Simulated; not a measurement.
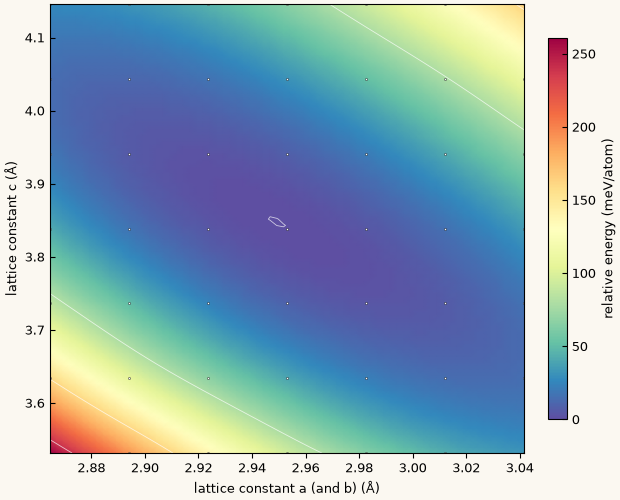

HgPt (P4/mmm, No. 123; 2 atoms in the cell). The energy is mapped over the lattice constants a and c of the conventional cell. Coordinates scanned: (1) lattice constant a (and b); (2) lattice constant c. Nothing is relaxed (symmetry fixes all fractional coordinates). The scan uses a 7 × 7 grid. Points are written as (first, second). All energies are given in meV/atom relative to the lowest grid point. These are results of DFT LDA, scalar-relativistic, plane waves, PAW, not measurements. Settings: cutoff 420 eV, k-mesh 16×16×12 in the order of the run's cell vectors, gaussian smearing 0.15 eV, no spin polarisation.

The picture shows a smooth colour map with a few white contour lines, dots at the grid points. Between grid points the surface is interpolated.

The lowest grid point is at (2.953 Å, 3.839 Å). No other kind of well shows on this grid. The highest grid point, (2.864 Å, 3.531 Å), lies 261 meV/atom above the lowest. Round the minimum the valley is strongly tilted: raising lattice constant a (and b) shifts the best value of lattice constant c downwards (coupling k₁₂/√(k₁₁k₂₂) about 0.8).

The level of theory is changed to DFT PBE, scalar-relativistic, plane waves, PAW; with it change k-mesh 14×14×12 (before 16×16×12), the cell, relaxed at the new level (first cell vector 3.030 Å, before 2.953 Å); the new grid has 7 × 7 points, laid about the new relaxed structure.

How does the landscape change?

The minimum (interpolated where it lies between grid points) moves from (2.953 Å, 3.839 Å) to (3.030 Å, 3.933 Å). The curvature at the minimum changes from about 20 to 15 eV/Å² along lattice constant a (and b) and from about 3.3 to 2.6 eV/Å² along lattice constant c (per cell).

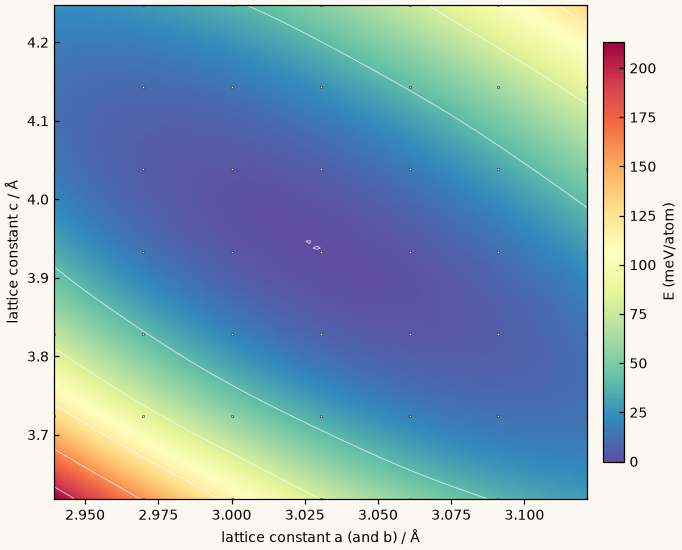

The map after the change, on a colour scale of its own. The picture shows a smooth colour map with a few white contour lines, dots at the grid points. Between grid points the surface is interpolated.

Run times: of two timed runs behind this (inputs of 2 atoms), the shorter took 7.7 min of wall time and the longer 13 min, on one thread of Arm Neoverse N1 or Arm Neoverse V2. Launch command: `dft run input.yaml --threads 1 --pin off --max-ram 2048MiB --backend cpu --events-out ev --progress --plain --runs-dir out`. The hosts were shared with other jobs. The program was a development build.
